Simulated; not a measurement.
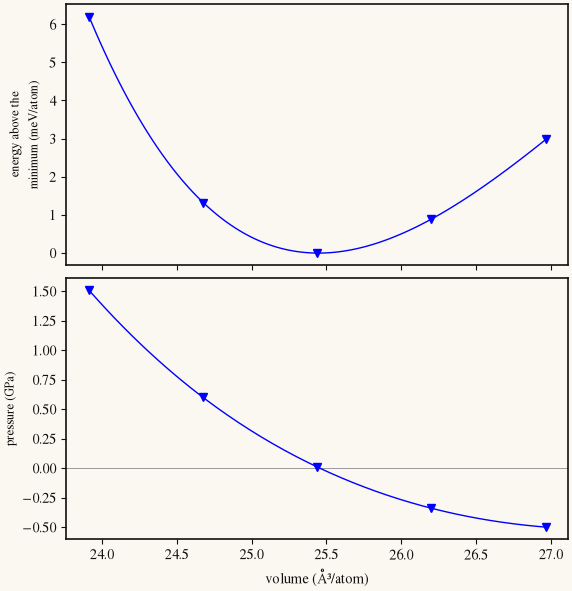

The plot gives the computed energy above the minimum and pressure against volume for ZrSeS, space group P3m1 (No. 156).

Cell as given: a = 3.750 Å, b = 3.750 Å, c = 6.266 Å, α = 90.00°, β = 90.00°, γ = 120.00°; 3 atoms.

Calculation: third-order Birch-Murnaghan fit to density functional energies at scaled volumes of the given relaxed cell, shape and atoms relaxed at each volume; energies count from the fitted minimum; plane waves with PAW datasets, Γ-centred k mesh. Level: r2SCAN, no spin polarisation.

wave cutoff 500 eV; k mesh 9×9×6; occupations Gaussian; smearing width 0.02 eV.

The numbers behind the figure:

```csv
volume (Å³/atom),energy above the minimum (meV/atom),pressure (GPa)
23.912,6.2,1.51
24.675,1.3,0.60
25.438,0.0,0.01
26.201,0.9,-0.34
26.964,3.0,-0.50
```

Note: odd k mesh can miss points on the zone edge; pressure derivative unusual.

Wall times with 3 atoms in the input, where recorded: r2SCAN fixed-volume relaxation (4 runs), 99 s to 2.5 min each; r2SCAN cell relaxation, 2.4 min. They ran on one thread (processor not recorded). The times give a sense of scale, and aren't a controlled comparison. The program was a development build.
